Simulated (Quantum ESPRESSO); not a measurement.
System: TiSi₂, space group Cmcm, 6 atoms in the primitive cell. The cell is scaled at fixed shape and fractional positions; at the middle volume, a = 6.99 Å, b = 6.99 Å, c = 3.57 Å, α = 90.00°, β = 90.00°, γ = 150.73°. Quantum ESPRESSO 7.5; PBEsol, GBRV 1.5 PBEsol, no spin polarisation, no spin-orbit coupling, 8×8×8 k mesh, 612 eV cutoff, Fermi-Dirac smearing of 0.05 eV.

It is a metal. At 14.18 Å³/atom some levels near the Fermi level are Z double above at +0.83 eV, T double above at +0.46 eV and Y single above at +0.39 eV (named by k point, degeneracy and side).

How does each level move against the Fermi level from 13.33 Å³/atom to 15.03 Å³/atom?

Answer. Z double above goes from +0.93 to +0.76 eV, T double above goes from +0.56 to +0.37 eV and Y single above stays near +0.39 eV.

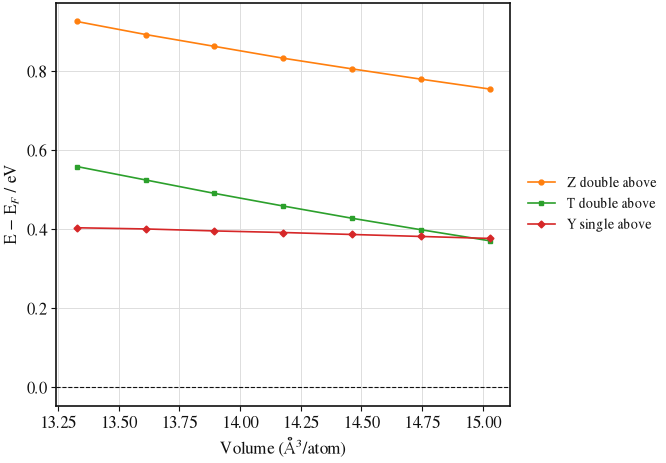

Levels at named k points against volume, from the Fermi level of each run. Each is named by its point, its degeneracy (spin aside) and its side of the Fermi level at the middle volume, where it is the nearest level on that side.

```
       volume  Z double above (eV)  T double above (eV)  Y single above (eV)
13.33 Å³/atom                 0.93                 0.56                 0.40
13.61 Å³/atom                 0.89                 0.53                 0.40
13.89 Å³/atom                 0.86                 0.49                 0.40
14.18 Å³/atom                 0.83                 0.46                 0.39
14.46 Å³/atom                 0.81                 0.43                 0.39
14.75 Å³/atom                 0.78                 0.40                 0.38
15.03 Å³/atom                 0.76                 0.37                 0.38
```

The cell comes from a database of computed structures, and whether it is the stable form of this composition wasn't checked. The Fermi level is that of this mesh and smearing. The pressure runs from 8 to −9 GPa along the series.

Time and hardware: 7 timed runs behind this (PBEsol single point; inputs of 6 atoms) needed 77 to 83 s of wall time each (median 79 s), on 2 MPI ranks of Intel Xeon 6975P-C (Granite Rapids). The hosts were shared, so the times are rough.
